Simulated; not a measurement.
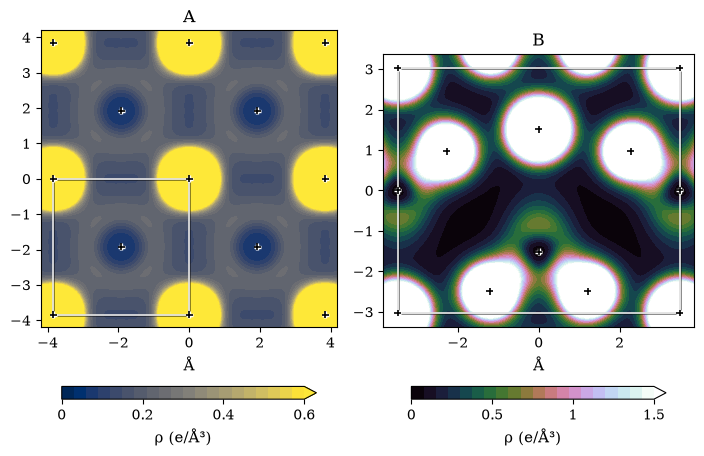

The valence pseudo-density of 2 systems, each on a plane through atoms (crosses mark nuclei in the plane).

Theory: DFT PBE, scalar-relativistic, plane waves, PAW.

System 1: TiAl3, the (001) plane of the conventional cell. Space group I4/mmm; a structure from a database of computed crystals, not necessarily the ambient phase; computed without spin polarisation.

System 2: YPO4, the (100) plane of the conventional cell. Space group I4₁/amd.

```
CELL_PARAMETERS angstrom
6.97552 0.00000 0.00000
0.00000 6.97552 0.00000
0.00000 0.00000 6.05429
ATOMIC_POSITIONS crystal
Y 0.00000 0.50000 0.25000
Y 0.50000 0.00000 0.75000
Y 0.00000 0.00000 0.00000
Y 0.50000 0.50000 0.50000
P 0.00000 0.00000 0.50000
P 0.50000 0.50000 0.00000
P 0.50000 0.00000 0.25000
P 0.00000 0.50000 0.75000
O 0.00000 0.82587 0.33925
O 0.50000 0.32587 0.83925
O 0.67413 0.00000 0.08925
O 0.17413 0.50000 0.58925
O 0.00000 0.17413 0.33925
O 0.50000 0.67413 0.83925
O 0.32587 0.00000 0.08925
O 0.82587 0.50000 0.58925
O 0.50000 0.17413 0.41075
O 0.00000 0.67413 0.91075
O 0.17413 0.00000 0.66075
O 0.67413 0.50000 0.16075
O 0.00000 0.32587 0.91075
O 0.50000 0.82587 0.41075
O 0.32587 0.50000 0.16075
O 0.82587 0.00000 0.66075
```

**Match each panel to its system.**

Panel A is system 1, TiAl3: the plane holds Ti and Al. Ti–Al (2.72 Å): the density is about 0.23 e/Å³ at the midpoint. Panel B is system 2, YPO4: the plane holds Y, P and O. P–O (1.56 Å): the density is about 1.7 e/Å³ at the midpoint.

Cost: of two timed runs behind this (PBE cell relaxation; inputs of 4 to 12 atoms), the shorter took 39 s of wall time and the longer 71 s, on 1 to 4 threads of Arm Neoverse V1 or Arm Neoverse V2. Launch command of the longer: `dft run input.yaml --threads 1 --pin off --max-ram 2560MiB --backend cpu --events-out ev --progress --plain --runs-dir out`. The hosts were shared, so the times are rough. The program was a development build.
